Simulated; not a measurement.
```
CELL_PARAMETERS angstrom
2.93800 0.00000 0.00000
-1.46900 2.54438 0.00000
0.00000 0.00000 2.88300
ATOMIC_POSITIONS crystal
Ta 0.00000 0.00000 0.50000
N 0.66667 0.33333 0.00000
```

Space group P-6m2; computed pressure about −4 GPa in this cell.

The calculation used Kohn-Sham DFT of a periodic cell, HSE06, built-in PAW.

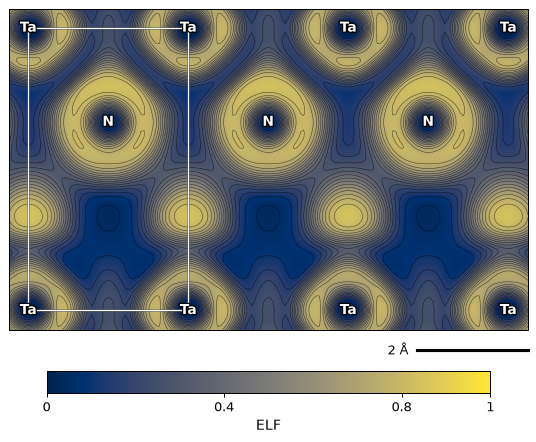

TaN. ELF on the (110) plane of the conventional cell.

**What does the map show?**

Atoms in the plane: Ta and N.
Ta–N (2.23 Å): the ELF peaks at about 0.80 in the valence shell of N, 0.7 Å from its nucleus, and is about 0.20 at the midpoint: no shared electron pair shows on this line.
Ta–Ta (2.88 Å): the ELF is about 0.25 at the midpoint (no shared electron pair shows on this line).
The ELF has a maximum of about 0.85 in the space between the atoms, on no atom or two-centre bond.
The features right at Ta lie inside the PAW spheres, where the map follows smoothed inner orbitals and isn't to be read closely.

**Does the calculation give a band gap?**

It has no gap at the Fermi level in this calculation; for some compounds with open d or f shells that is a failure of the functional, or of the magnetic order tried, and not a property.

The HSE06 band structure behind this (2 atoms in its input) needed 37 s (wall time) on one NVIDIA H100 GPU, with 2 threads of AMD EPYC 7R13 (Zen 3). The host was shared with other jobs. The program was a development build.
